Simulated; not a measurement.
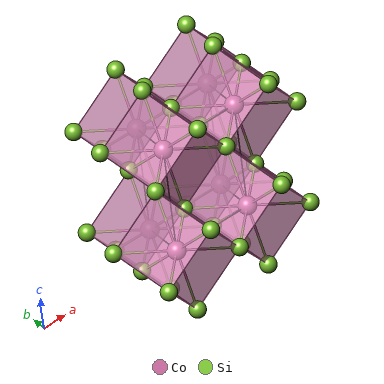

System: CoSi₂, space group Fm-3m (No. 225). The picture shows the cell.

Starting cell:
```
CELL_PARAMETERS angstrom
0.00000 2.67994 2.67994
2.67994 0.00000 2.67994
2.67994 2.67994 0.00000
ATOMIC_POSITIONS crystal
Co 0.00000 0.00000 0.00000
Si 0.25000 0.25000 0.25000
Si 0.75000 0.75000 0.75000
```

Method: all atoms of one element of a crystal moved along a line, all else fixed, by plane-wave density functional theory with PAW datasets, free energies less that of the undisturbed cell; scalar-relativistic. Level: PBE, no spin polarisation.

| setting | value |
| --- | --- |
| wave cutoff | 420 eV |
| k mesh | 16×16×16 |
| occupations | Gaussian |
| smearing width | 0.15 eV |
| k shift | (0, 0, 0) (mesh steps) |
| start | relaxed |
| moved element | Si |
| direction | (0, 1, 0) (Cartesian unit vector) |

Describe the result: the energy change and force along the direction (sum over moved atoms) against displacement. The displacement takes the values −0.20, −0.10, 0.00, 0.05, 0.15 Å.

The energy rises on both sides of the starting structure, which is therefore the lowest of these points. The energy change is 0.2312 eV/cell at displacement −0.20 Å and 0.1300 eV/cell at 0.15 Å; the lowest computed point is at displacement 0.00 Å (0.0000 eV/cell). The force along the direction (sum over moved atoms) falls from 2.31 eV/Å at displacement −0.20 Å to −1.73 eV/Å at 0.15 Å, and changes sign near 0.00 Å.

```csv
displacement (Å),energy change (eV/cell),force along the direction (sum over moved atoms) (eV/Å)
-0.20,0.2312,2.31
-0.10,0.0578,1.16
0.00,0.0000,0.00
0.05,0.0144,-0.58
0.15,0.1300,-1.73
```

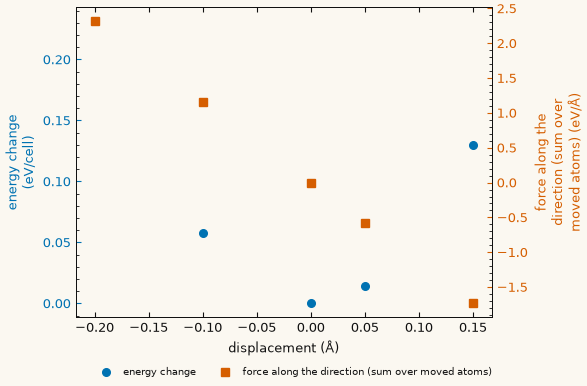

Caveats: no spin polarisation, a magnetic state may lie lower.

Timing: 5 of the runs behind this (PBE single point; inputs of 3 atoms) took 5.2 to 18 s of wall time each (median 17 s), on one thread of AMD EPYC 7R43 (Zen 3). Launch command: `dft run input.yaml --threads 1 --pin off --max-ram 2560MiB --backend cpu --events-out ev --progress --plain --runs-dir out`. The hosts were shared, so the times are rough. The program was a development build.
